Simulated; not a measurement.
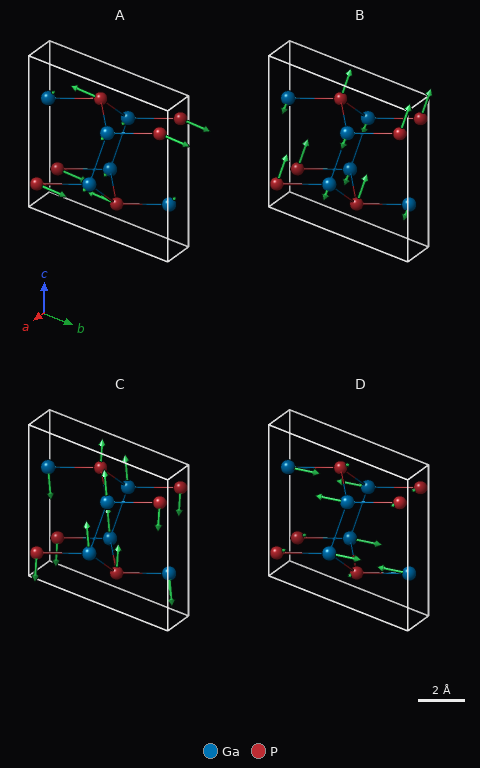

Four modes of crystalline GaP at the zone centre of a doubled cell, in no order. The green arrows give the relative displacements of the atoms. A ball-and-stick model of the cell of the calculation, seen slightly off an axis.

All numbers below come from DFT PBE, scalar-relativistic, plane waves, PAW. Set-up: plane-wave cutoff 420 eV; k-point mesh 8 × 4 × 4; occupations gaussian; smearing width 0.05 eV; no spin polarisation.

Frequencies are those without the non-analytic (LO–TO) term.

**Order them from the lowest to the highest frequency (imaginary ones first).**

C (80 cm⁻¹), D (212 cm⁻¹), B (269 cm⁻¹), A (320 cm⁻¹). C, non-degenerate: Atoms of one kind move against one another, with no net shift of any sublattice; it mainly bends the Ga–Ga, Ga–P, P–P bonds; the kinetic energy is shared as Ga 74 %, P 26 %. D, non-degenerate: Atoms of one kind move against one another, with no net shift of any sublattice; the kinetic energy is shared as Ga 99 %, P 1 %. B, non-degenerate: The P sublattice moves against the Ga sublattice, along [0 1 3] of the drawn cell; the kinetic energy is shared as P 69 %, Ga 31 %. A, non-degenerate: Atoms of one kind move against one another, with no net shift of any sublattice; the kinetic energy is shared as P 94 %, Ga 6 %.

The PBE phonon run behind this needed 3.5 min (wall time) on 2 threads of Intel Xeon Platinum 8259CL (Skylake/Cascade Lake), with a peak memory of 0.81 GiB. Launch command: `dft run input.yaml --threads 2 --pin off --max-ram 5120MiB --backend cpu --events-out ev --progress --plain --runs-dir out`. The host was shared with other jobs. The program was a development build.
